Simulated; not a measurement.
System: ZrO₂, space group P4_2/mnm (No. 136).

Starting cell:
```yaml
crystal:
  lattice:
    - [4.86765, 0.00000, 0.00000]
    - [0.00000, 4.86765, 0.00000]
    - [0.00000, 0.00000, 3.25703]
  atoms:
    - { symbol: Zr, position: [0.00000, 0.00000, 0.00000] }
    - { symbol: Zr, position: [0.50000, 0.50000, 0.50000] }
    - { symbol: O, position: [0.69424, 0.30576, 0.00000] }
    - { symbol: O, position: [0.19424, 0.19424, 0.50000] }
    - { symbol: O, position: [0.80576, 0.80576, 0.50000] }
    - { symbol: O, position: [0.30576, 0.69424, 0.00000] }
```

Displacement pattern for amplitude 1 (x, y, z for each atom, in the order of the cell):
| atom | x | y | z |
| --- | --- | --- | --- |
| Zr1 | 0.00 | 0.00 | 0.00 |
| Zr2 | 0.00 | 0.00 | 0.00 |
| O3 | −0.71 | −0.71 | 0.00 |
| O4 | −0.71 | 0.71 | 0.00 |
| O5 | 0.71 | −0.71 | 0.00 |
| O6 | 0.71 | 0.71 | 0.00 |

Calculation: a normal mode of the cell frozen into a crystal at growing amplitude, by plane-wave density functional theory with PAW datasets, free energies less that of the undisturbed cell; scalar-relativistic. Level: r2SCAN, no spin polarisation.

- wave cutoff: 500 eV
- k mesh: 6×6×8
- occupations: Gaussian
- smearing width: 0.05 eV
- k shift: (0, 0, 0) (mesh steps)
- start: relaxed

The points at mode amplitude −0.225, −0.075, 0.15 and 0.3 follow from computed ones by symmetry.

Predict the energy change and force along the mode against mode amplitude. The mode amplitude takes the values −0.3000, −0.2250, −0.1500, −0.0750, 0.0000, 0.0375, 0.0750, 0.1125, 0.1500, 0.1875, 0.2250, 0.2625, 0.3000 Å.

The energy rises on both sides of the starting structure, which is therefore the lowest of these points. The energy change is 228.3 meV/cell at mode amplitude −0.3000 Å and 228.3 meV/cell at 0.3000 Å; the lowest computed point is at mode amplitude 0.0000 Å (0.0 meV/cell), in a single well. The force along the mode falls from 2.03 eV/Å at mode amplitude −0.3000 Å to −2.03 eV/Å at 0.3000 Å, and changes sign near 0.000 Å. The harmonic force constant k (E = k x²/2 near the start) is 3.32 eV/Å².

```csv
"mode amplitude, largest move (Å)",energy change (meV/cell),force along the mode (eV/Å)
-0.3000,228.3,2.03
-0.2250,109.3,1.19
-0.1500,42.4,0.63
-0.0750,9.7,0.27
0.0000,0.0,0.00
0.0375,2.4,-0.13
0.0750,9.7,-0.27
0.1125,22.6,-0.43
0.1500,42.4,-0.63
0.1875,70.6,-0.88
0.2250,109.3,-1.19
0.2625,160.9,-1.57
0.3000,228.3,-2.03
```

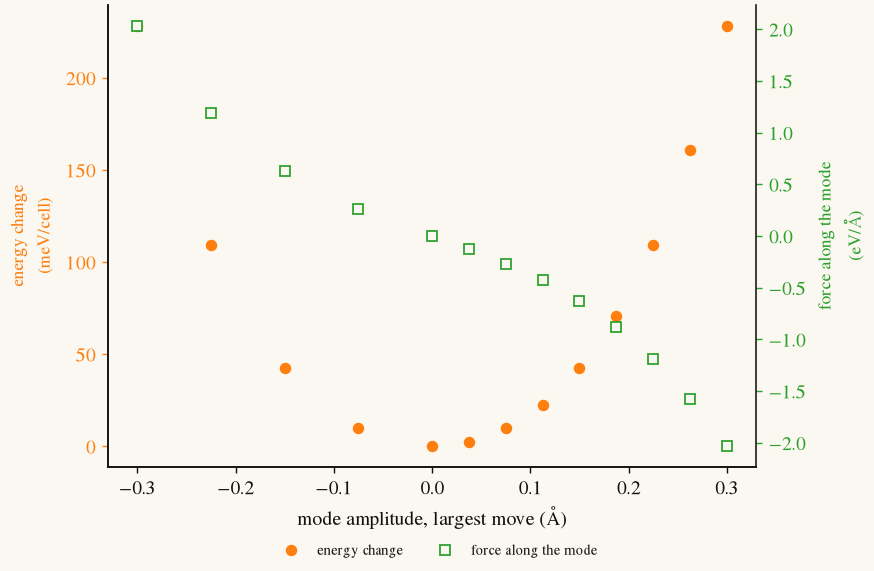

Cost: 8 of the runs behind this (r2SCAN single point; inputs of 6 atoms) took 7.4 to 11 s of wall time each (median 8.4 s), on 2 threads of AMD EPYC 7R32 (Zen 2) or Intel Xeon Platinum 8488C (Sapphire Rapids). Launch command: `dft run input.yaml --threads 2 --pin off --max-ram 5120MiB --backend cpu --events-out ev --progress --plain --runs-dir out`. The hosts were shared, so the times are rough. The program was a development build.
